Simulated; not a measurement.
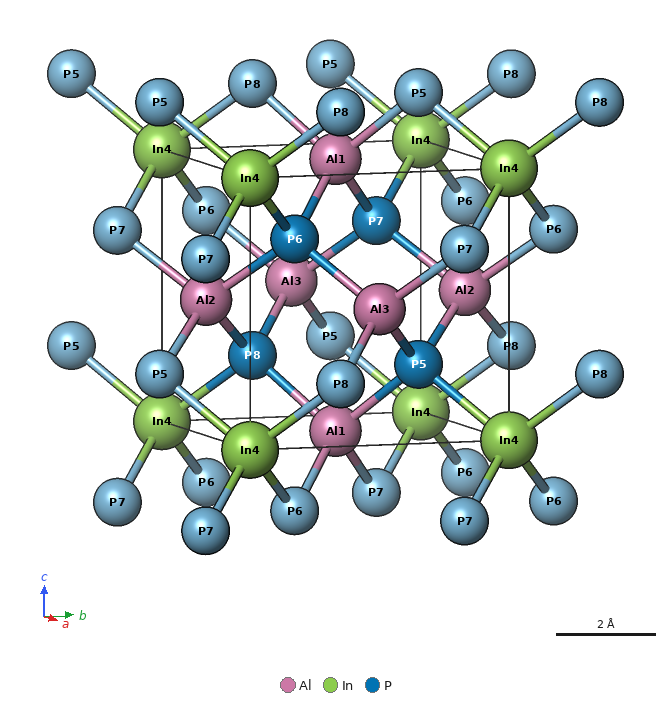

**Figure 1.** The input geometry (ball-and-stick view of the cell of the calculation, seen slightly off an axis; neighbours outside the cell are drawn fainter; atoms are numbered from 1 in the order of the input).

## Run report: Al₃InP₄, single-point calculation

The run: single-point calculation of Al₃InP₄ (8 atoms in the cell). Method and program: DFT, PBEsol, plane waves, PAW, spin-polarised.

The structure was made by swapping elements on the sites of another compound; it need not be a known phase. Figures and captions count atoms from 1; the log counts them from 0 in places.

## Input
```yaml
crystal:
  lattice:
    - [5.5655827432, 0.0, 0.0]
    - [0.0, 5.5655827432, 0.0]
    - [0.0, 0.0, 5.5655827432]
  atoms:
    - { symbol: Al, position: [0.5, 0.5, 0.0], spin: 2.0 }
    - { symbol: Al, position: [0.5, 0.0, 0.5], spin: 2.0 }
    - { symbol: Al, position: [0.0, 0.5, 0.5], spin: 3.0 }
    - { symbol: In, position: [0.0, 0.0, 0.0], spin: 1.0 }
    - { symbol: P, position: [0.7392594061, 0.7392594061, 0.2607405939], spin: 1.0 }
    - { symbol: P, position: [0.7392594061, 0.2607405939, 0.7392594061], spin: 1.0 }
    - { symbol: P, position: [0.2607405939, 0.7392594061, 0.7392594061], spin: 3.0 }
    - { symbol: P, position: [0.2607405939, 0.2607405939, 0.2607405939], spin: 3.0 }
basis:
  ecutwfc: "250 eV"
kpoints:
  mp_grid: { grid: [6, 6, 6] }
hamiltonian:
  xc: pbesol
scf:
  occupations: { method: gaussian, width: 0.02 }
output:
  forces: true
  eigenvalues: true
  stress: true
magnetization:
  spin_polarized: true
```

Launched with:
```bash
dft run input.yaml --threads 2 --pin off --max-ram 5120MiB --backend cpu --events-out ev --progress --plain --runs-dir out
```

## What the program printed
```
Warning: basis.ecutwfc = 250 eV is below the records' recommended 420 eV, and the density's cutoff is lower with it unless basis.ecutrho_ratio is high enough to keep the records' density cutoff: compare with a run at a higher cutoff
Engine: dft, x86_64-unknown-linux-gnu
Pseudopotentials: kind: paw
Pseudopotential: Al, paw, valence charge 3, recommended cutoff 420 eV (normal), Al.paw
Pseudopotential: In, paw, valence charge 13, recommended cutoff 420 eV (normal), In.paw
Pseudopotential: P, paw, valence charge 5, recommended cutoff 420 eV (normal), P.paw
Functional definition: PBEsol
  exchange = pbesol_x
  correlation = pbesol_c
Crystal: 8 atoms, lattice volume = 172.398 Å³
Basis set: ecut = 250 eV, 1551 PW (Γ), exchange–correlation on 60×60×60 points (8 copies of the dense FFT grid, shifted against one another)
Bands: 37, of which v1, the nominal top of the filled ones, is band 21 counted from 1 (20 counted from 0)
Symmetry: 4 space group operations
Space group: Cmm2 (ITA 35), of the structure as read, at distance tolerance 5.6e-5 Å
Magnetic group: BNS 35.165 (UNI 263), of the structure as read, at distance tolerance 5.6e-5 Å
k-points: 52 of 216 (time reversal used)
Non-local potential: Al, projectors of the file, l = 0: 2, l = 1: 2, l = 2: 1
Non-local potential: In, projectors of the file, l = 0: 2, l = 1: 2, l = 2: 2, l = 3: 2
Non-local potential: P, projectors of the file, l = 0: 2, l = 1: 2, l = 2: 2
PAW form: soft (Blöchl's): semilocal exchange-correlation on the pseudo side does not see the compensation charge
PAW frozen core: Al, regenerated for the run's functional, and the local potential with it (the file was generated under x = pbe(κ = 0.804, μ = 0.2195149727645171), c = pbe(β = 0.06672455060314922))
PAW frozen core: In, regenerated for the run's functional, and the local potential with it (the file was generated under x = pbe(κ = 0.804, μ = 0.2195149727645171), c = pbe(β = 0.06672455060314922))
PAW frozen core: P, regenerated for the run's functional, and the local potential with it (the file was generated under x = pbe(κ = 0.804, μ = 0.2195149727645171), c = pbe(β = 0.06672455060314922))
PAW one-centre angular grid: Al, 110 points (default); XC on 64 Gauss nodes
PAW one-centre angular grid: In, 590 points (default); XC on 64 Gauss nodes
PAW one-centre angular grid: P, 110 points (default); XC on 64 Gauss nodes
Initial density: superposition of atomic densities (chi_scale 0.1, normalization cell)
Starting moments: Σ|m| = 16 μB on 8 of 8 sites
Initial wavefunctions: pseudopotential atomic-orbital guess
Functional: x = pbesol(κ = 0.804, μ = 0.12345679012345678), c = pbesol(β = 0.046)
SCF iter   1: F=—  HF=-10053.431837 eV  |F-HF|=—  |Δ(HF+E_count)|=         —  Δρ=6.92e-2 (↑5.93e-2 ↓6.92e-2)  dr2=5.16e0  dr2_m=5.77e0  M=0.000 μB ∫|m|=1.043 μB  β_m=0.30  ethr=3.10e-3  ⟨swp⟩=11.9  Hψ=24690  notcnv=0
preconditioner: auto → Resta (q_TF=auto, 2.156 Å⁻¹)  ε∞=3.4  [insulator: Δε(μ)=0.092 eV  Ē_g=11.853 eV  σ=0.020 eV  W_gap=1.00  n_scr=26 (ndim 8)  ℏωp=18.3 eV  f_vac=0.000  D(μ)=0.00/eV (n_scr^D=0)  ε∞_Penn≈3.4]
spin=Collinear: Resta preconditioning applied to the charge; magnetization (m = ρ↑ − ρ↓) channel mixes plain (no charge-response kernel on spin).
SCF iter   2: F=—  HF=-10057.278099 eV  |F-HF|=—  |Δ(HF+E_count)|=    3.85e0  Δρ=4.85e-2 (↑4.14e-2 ↓4.85e-2)  dr2=2.12e0  dr2_m=2.84e0  M=0.000 μB ∫|m|=0.769 μB  β_m=0.30  ethr=3.10e-3  ⟨swp⟩=3.1  Hψ=7907  notcnv=0  defer=562
SCF iter   3: F=—  HF=-10058.964468 eV  |F-HF|=—  |Δ(HF+E_count)|=    1.69e0  Δρ=3.08e-2 (↑2.94e-2 ↓3.08e-2)  dr2=1.53e-1  dr2_m=1.39e0  M=0.000 μB ∫|m|=0.584 μB  β_m=0.30  ethr=3.10e-3  ⟨swp⟩=2.9  Hψ=7092  notcnv=0  defer=562
SCF iter   4: F=—  HF=-10059.999047 eV  |F-HF|=—  |Δ(HF+E_count)|=    1.03e0  Δρ=2.11e-2 (↑2.08e-2 ↓2.11e-2)  dr2=1.92e-2  dr2_m=6.90e-1  M=0.000 μB ∫|m|=0.441 μB  β_m=0.30  ethr=3.64e-4  ⟨swp⟩=3.4  Hψ=8051  notcnv=0  defer=564
SCF iter   5: F=—  HF=-10060.521400 eV  |F-HF|=—  |Δ(HF+E_count)|=   5.22e-1  Δρ=1.48e-2 (↑1.48e-2 ↓1.47e-2)  dr2=2.94e-3  dr2_m=3.45e-1  M=0.000 μB ∫|m|=0.337 μB  β_m=0.30  ethr=4.58e-5  ⟨swp⟩=3.5  Hψ=7176  notcnv=0  defer=568
SCF iter   6: F=—  HF=-10060.782049 eV  |F-HF|=—  |Δ(HF+E_count)|=   2.61e-1  Δρ=1.05e-2 (↑1.04e-2 ↓1.05e-2)  dr2=2.65e-4  dr2_m=1.73e-1  M=0.000 μB ∫|m|=0.258 μB  β_m=0.30  ethr=7.01e-6  ⟨swp⟩=2.5  Hψ=6707  notcnv=0  defer=570
SCF iter   7: F=—  HF=-10060.911895 eV  |F-HF|=—  |Δ(HF+E_count)|=   1.30e-1  Δρ=7.48e-3 (↑7.41e-3 ↓7.48e-3)  dr2=1.19e-4  dr2_m=8.76e-2  M=0.000 μB ∫|m|=0.200 μB  β_m=0.30  ethr=6.31e-7  ⟨swp⟩=3.1  Hψ=7684  notcnv=0  defer=570
Mixer restart at iter 7: flushing history
spin-set hold released at iteration 7 (site moments contracting): the magnetisation degrees of freedom join the quasi-Newton model from the next iteration; the mixer history was flushed
SCF iter   8: F=—  HF=-10060.977605 eV  |F-HF|=—  |Δ(HF+E_count)|=   6.57e-2  Δρ=5.33e-3 (↑5.28e-3 ↓5.33e-3)  dr2=7.45e-5  dr2_m=4.45e-2  M=0.000 μB ∫|m|=0.154 μB  β_m=0.65  ethr=2.83e-7  ⟨swp⟩=3.4  Hψ=7688  notcnv=0  defer=570
SCF iter   9: F=—  HF=-10061.046683 eV  |F-HF|=—  |Δ(HF+E_count)|=   6.91e-2  Δρ=3.09e-4 (↑3.09e-4 ↓2.86e-4)  dr2=6.27e-6  dr2_m=1.39e-4  M=0.000 μB ∫|m|=0.023 μB  β_m=0.82  ethr=1.77e-7  ⟨swp⟩=4.0  Hψ=10304  notcnv=0  defer=570
SCF iter  10: F=—  HF=-10061.046992 eV  |F-HF|=—  |Δ(HF+E_count)|=   3.09e-4  Δρ=9.73e-5 (↑8.50e-5 ↓9.73e-5)  dr2=2.15e-6  dr2_m=1.30e-5  M=0.000 μB ∫|m|=0.007 μB  β_m=0.91  ethr=1.49e-8  ⟨swp⟩=3.5  Hψ=7485  notcnv=0  defer=570
SCF iter  11: F=—  HF=-10061.046642 eV  |F-HF|=—  |Δ(HF+E_count)|=   3.49e-4  Δρ=1.39e-5 (↑1.39e-5 ↓1.02e-5)  dr2=1.62e-6  dr2_m=8.23e-8  M=0.000 μB ∫|m|=0.001 μB  β_m=0.80  ethr=5.13e-9  ⟨swp⟩=3.1  Hψ=6760  notcnv=0  defer=570
SCF iter  12: F=—  HF=-10061.046642 eV  |F-HF|=—  |Δ(HF+E_count)|=   3.28e-7  Δρ=3.36e-6 (↑3.05e-6 ↓3.36e-6)  dr2=1.11e-8  dr2_m=1.43e-8  M=0.000 μB ∫|m|=0.000 μB  β_m=0.90  ethr=2.38e-10  ⟨swp⟩=12.1  Hψ=22738  notcnv=0
SCF iter  13: F=—  HF=-10061.046642 eV  |F-HF|=—  |Δ(HF+E_count)|=   3.84e-8  Δρ=5.69e-7 (↑5.69e-7 ↓3.86e-7)  dr2=2.00e-9  dr2_m=1.10e-10  M=0.000 μB ∫|m|=0.000 μB  β_m=0.84  ethr=2.64e-11  ⟨swp⟩=4.0  Hψ=9446  notcnv=0
SCF iter  14: F=-10061.046642 eV  HF=-10061.046642 eV  |F-HF|=5.64e-11  |Δ(HF+E_count)|=  4.09e-10  Δρ=1.57e-7 (↑1.55e-7 ↓1.57e-7)  dr2=6.07e-11  dr2_m=2.87e-11  M=0.000 μB ∫|m|=0.000 μB  ethr=4.75e-12  ⟨swp⟩=2.3  Hψ=6539  notcnv=0
SCF 1 converged in 14 iterations: F = -10061.046642 eV  dr2 = 6.07e-11
  greatest PAW one-centre occupation: 1.002 electrons in one spin orbital (limit 2), on the In atom at site 3 (counted from 0), in its partial waves of l = 2
```

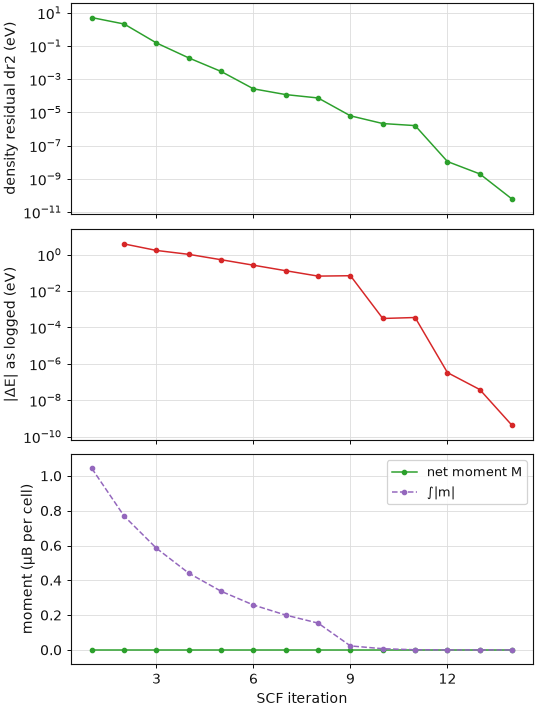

**Figure 2.** Convergence of the self-consistent field: density residual dr2, size of the energy change and magnetic moment against the SCF iteration. The residual falls at every step. The net moment stays at 0.0 μB per cell, and ∫|m| falls to zero.

```
WARN: the starting moments were not kept: the SCF closed with an absolute magnetisation of 1.1e-5 μB, where they sum to 16 μB in size (8 sites). That is at most 0.1 of that sum. Measured as dr2_m measures the in/out step, that magnetisation stands 3.7e-12 eV from none, at or under the dr2_threshold of 1.0e-7 eV: it is no larger than a step whose dr2_m would equal this threshold. The system may hold no moment; this SCF shows only that its start led to no more than that. To try another start: raise the starting moments (crystal.atoms[].spin, magnetization.per_species, magnetization.initial_magnetization, or on a non-collinear deck that types none of these the spinor_matrix: blocks that start its atoms; where the total moment is fixed, keep their sum and leave initial_magnetization as it is; typed ones take the place of any that the run laid by itself, positive ones on a crystal's lanthanoids without a Hubbard term where scf.initial_density.shell_occupations: [] is typed) or, if the notice of its spin-set hold's release reads "site moments contracting" or "site moments show no strong build", lengthen the hold (scf.mixing.spin_hold: { on: { confirm: 4 } }). Each may lead to a state that holds a moment. A second SCF, from the converged charge density, with the starting moments and any scf.initial_density.shell_occupations laid on it anew, would have followed, and was not run: the deck does not ask for one (magnetization.retry_lost_moments is false, the default). To let it run, set magnetization.retry_lost_moments: true and run the deck again, where that key's refused combinations let it; where memory then withholds it, that run's warning says so.
SCF converged after 14 iterations
Magnetization: 0.0000 μB (21.0000 up, 21.0000 down)
Absolute magnetization: 0.0000 μB (∫|ρ↑−ρ↓|, with the PAW one-centre terms)
Spin contamination: 0.0000 ħ² per cell (⟨S²⟩ above its minimum at these occupations)
Per-site moments (μB) at R_I (Å): [(-2.1698678040619643e-7, 0.9807023498852857), (-2.1698678026121906e-7, 0.9807023498852857), (-6.312230346809592e-7, 0.9807023498852857), (2.455075417209187e-8, 1.0368212136769352), (-1.5975371310782897e-7, 0.9807023498852857), (-1.5975371302212358e-7, 0.9807023498852857), (7.895065201209676e-7, 0.9807023498852857), (7.895065202463273e-7, 0.9807023498852857)]
Free energy (F): -10061.046642 eV
Harris-Foulkes:  -10061.046642 eV  (|F-HF|=5.64e-11)
Internal energy: -10061.046642 eV  (E = F + TS)
E sigma→0 (E₀):  -10061.046642 eV
Fermi energy:    6.341850 eV
--- Per-component energies (eV) ---
  E_band       = -49.943687
  E_kinetic    = 600.493038
  E_local      = -1911.955818  (includes V_loc(G=0)·N_el)
  E_nonlocal   = 530.221747
  E_hartree    = 753.630348
  E_xc         = -577.010761
  E_vxc        = -431.673075  (∫ρ·V_xc dr)
  E_paw        = -7663.907338  (= ΣΔE_a)
  E_vpaw       = -344.290778  (= ΣTr[D̂ρ^β])
  E_aug_tail   = 0.000389  (compensation charges beyond the density's cutoff)
  E_ewald      = -1792.995951
  E_core_change = 0.477704  (= ΣΔE_core)
  E_smearing   = -0.000000  (= −TS)
  E_closure    = 0.000000  (closes the sum)
  Σ components = -10061.046642   (vs F -10061.046642, Δ=0.00e0)
--- Forces (eV/Å), atoms counted from 1 ---
  atom   1  Al    -0.00000030     0.00000000     0.00000000
  atom   2  Al    -0.00000030     0.00000000     0.00000000
  atom   3  Al     0.00000033     0.00000000     0.00000000
  atom   4  In     0.00000020     0.00000000     0.00000000
  atom   5  P     -0.01204484    -0.01204675     0.01204675
  atom   6  P     -0.01204484     0.01204675    -0.01204675
  atom   7  P      0.01204536    -0.01204676    -0.01204676
  atom   8  P      0.01204536     0.01204676     0.01204676
  max |Σ_I F_I| component: 9.59e-7 eV/Å
--- Stress (GPa, compression-positive) ---
        0.230523       0.000000       0.000000
        0.000000       0.230523       0.000001
        0.000000       0.000001       0.230523
  P = ⅓ Tr σ = 0.2305 GPa (2.305 kbar)
--- Band table (eV; the first three rows and the last of 104) ---
  k-point 0 ↑: bands = ["-8.4888", "-8.4888", "-8.4888", "-8.3317", "-8.3317", "-5.9313", "-3.5195", "-3.5195", "-3.5195", "-0.0149", "0.1468", "0.1468", "3.3186", "3.3186", "3.3186", "3.4335", "3.4335", "3.4335", "5.5139", "5.5139", "5.5139", "7.1698", "7.1698", "7.1698", "7.2946", "8.0540", "8.1294", "8.1294", "10.0172", "10.0172", "10.0172", "14.3317", "14.3317", "15.1384", "15.9001", "15.9001", "15.9001"]
  k-point 1 ↑: bands = ["-8.4857", "-8.4839", "-8.4839", "-8.3320", "-8.3261", "-5.8266", "-3.8138", "-3.5003", "-3.5003", "0.1030", "0.2029", "0.4994", "3.1049", "3.1221", "3.1463", "3.1463", "3.4901", "3.4901", "4.9030", "5.3232", "5.3232", "7.2546", "7.6183", "7.6183", "7.7126", "8.4594", "8.5971", "8.7179", "9.7064", "10.3923", "10.3923", "13.4931", "14.4268", "14.5984", "14.5984", "15.1234", "15.1538"]
  k-point 2 ↑: bands = ["-8.4888", "-8.4888", "-8.4714", "-8.3287", "-8.3270", "-5.5132", "-4.4174", "-3.4733", "-3.4733", "0.2958", "0.3310", "1.3995", "2.5632", "2.7034", "2.8048", "2.8048", "3.7659", "3.7659", "3.7888", "4.8406", "4.8406", "7.6317", "8.4180", "8.7537", "8.7537", "8.9562", "9.4858", "9.7741", "9.7922", "11.3227", "11.3227", "12.4519", "12.7745", "12.7745", "13.2304", "13.2803", "13.8912"]
  k-point 51 ↓: bands = ["-8.4992", "-8.4992", "-8.4992", "-8.3516", "-8.3516", "-4.3618", "-4.1528", "-4.1528", "-4.1528", "-0.2806", "0.0038", "0.0038", "0.0038", "4.4986", "4.4986", "4.5772", "4.5772", "4.5772", "5.0500", "5.0500", "5.0500", "7.6353", "8.0127", "8.0127", "8.0127", "10.0316", "10.0316", "10.0316", "10.3536", "10.3536", "10.3536", "10.7569", "10.7569", "13.0027", "13.4052", "13.4052", "13.4052"]
```

## Results in brief

```csv
quantity,value
outcome,converged
space group (tolerance 0.01 Å),P-43m (215)
electrons treated,42
free energy,−10061.0466 eV
Fermi energy,6.342 eV
gap on the k-point mesh,1.66 eV
net moment of the cell,0.00 μB
integrated absolute moment,0.00 μB
pressure,0.23 GPa
largest force (length of the vector),0.021 eV/Å
hardware,"2 threads of Intel Xeon (Sapphire Rapids), 32 GiB of memory available, shared host"
wall time,16 s (CPU time 31 s)
peak memory,0.53 GiB
```

## Notes

Settings chosen away from the usual ones: magnetization set to {"spin_polarized": true}; basis.ecutwfc set to 250 eV (from 420). These settings are looser than, or depart from, a standard set-up, so the numbers are not reference values for this system. The program warns: the cutoff is below the recommended one; some starting moments were not kept.
